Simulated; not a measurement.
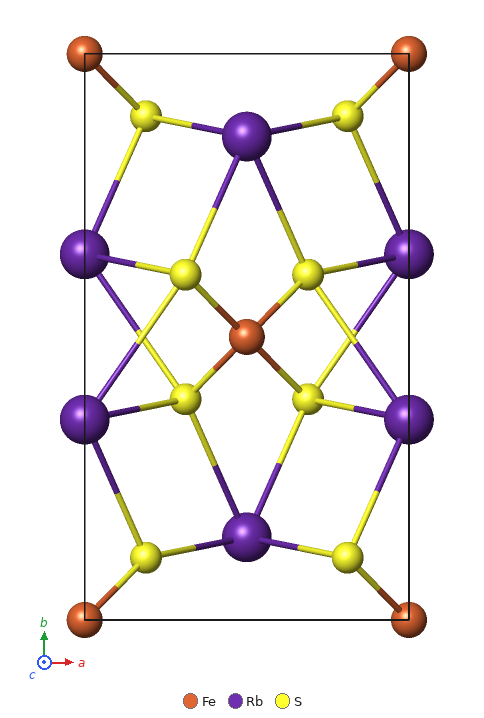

Crystal structure, ball-and-stick style, seen along the c axis. The wireframe shows the conventional unit cell.

Cell: a = 7.21 Å, b = 11.66 Å, c = 5.45 Å, α = 90.00°, β = 112.20°, γ = 90.00°.

Bonding distances used: Fe–S up to 2.75 Å, Rb–S up to 4.22 Å (cut-off distances).

The composition is RbFeS2.

What lattice type does the structure have?

Base-centred monoclinic.

What kind of network do the bonds form?

With all bonds counted the structure is a three-dimensional framework. Leaving out the bonds to Rb, what remains is FeS2 chains along [001].

The structure is an entry, possibly a prediction, of the Crystallography Open Database, scaled to 101.1 % of the listed volume; no relaxation was done. A calculation with the program used it as input.

At this level of theory the cell isn't at rest (force components up to 1.0 eV/Å), so its distances can differ from those at equilibrium, the more so the softer the solid.

The run behind this (16 atoms in its input) needed 2.8 min of wall time on 2 threads (processor not recorded). The program was a development build.
